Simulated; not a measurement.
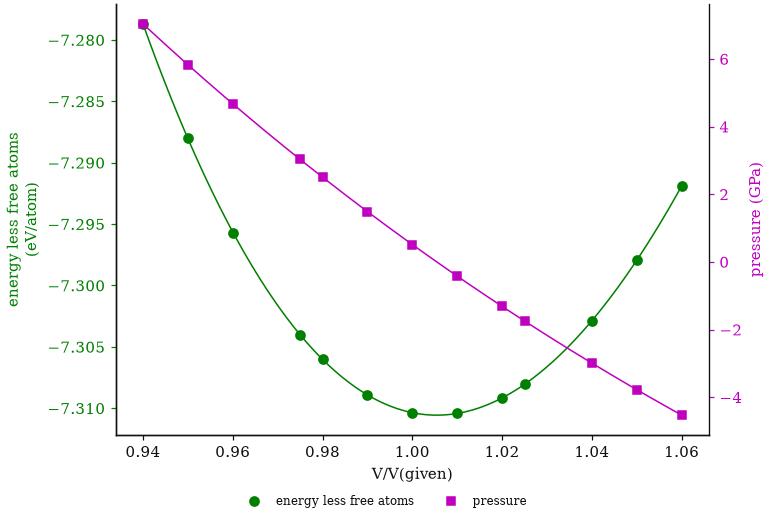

The figure shows the energy less free atoms and pressure against V/V(given) for Zr, space group P6_3/mmc (No. 194).

The given structure:
```xyz
2
Lattice="3.2320 0.0000 0.0000 -1.6160 2.7990 0.0000 0.0000 0.0000 5.1470" Properties=species:S:1:pos:R:3 pbc="T T T"
Zr    0.0000    1.8660    1.2868
Zr    1.6160    0.9330    3.8603
```

Computed with an electronic-structure code: periodic Kohn-Sham DFT of a crystal at fixed atoms, scaled to the stated factor times the given cell; pressure positive in compression, energy less spherical unpolarised free atoms. Level: PBE.

- method: all-electron LAPW
- relativity: scalar
- k mesh: 13×13×7
- occupations: Fermi–Dirac
- smearing width: 0.08 eV
- basis error target: 1 (meV/atom)
- nucleus: Gaussian

V(given) is 23.28 Å³/atom.

### Give the fitted equation-of-state parameters.

A third-order Birch–Murnaghan fit gives V0 = 23.41 Å³/atom, B0 = 93.6 GPa and B′ = 3.3.

### How does the pressure vary with V/V(given)?

It falls from 7.0 GPa at V/V(given) 0.940 to −4.5 GPa at 1.060, and changes sign near 1.005.

Note: the atomic fractions, and in a volume scan the shape, are frozen while scaling, which makes layered, chain and framework solids too stiff.

Run times: 13 timed runs behind this (inputs of 2 atoms) took 9.5 to 21 s of wall time each (median 11 s), on one thread of Intel Xeon 6975P-C (Granite Rapids) or Intel Xeon Platinum 8488C (Sapphire Rapids). The hosts were shared with other jobs. The program was a development build.
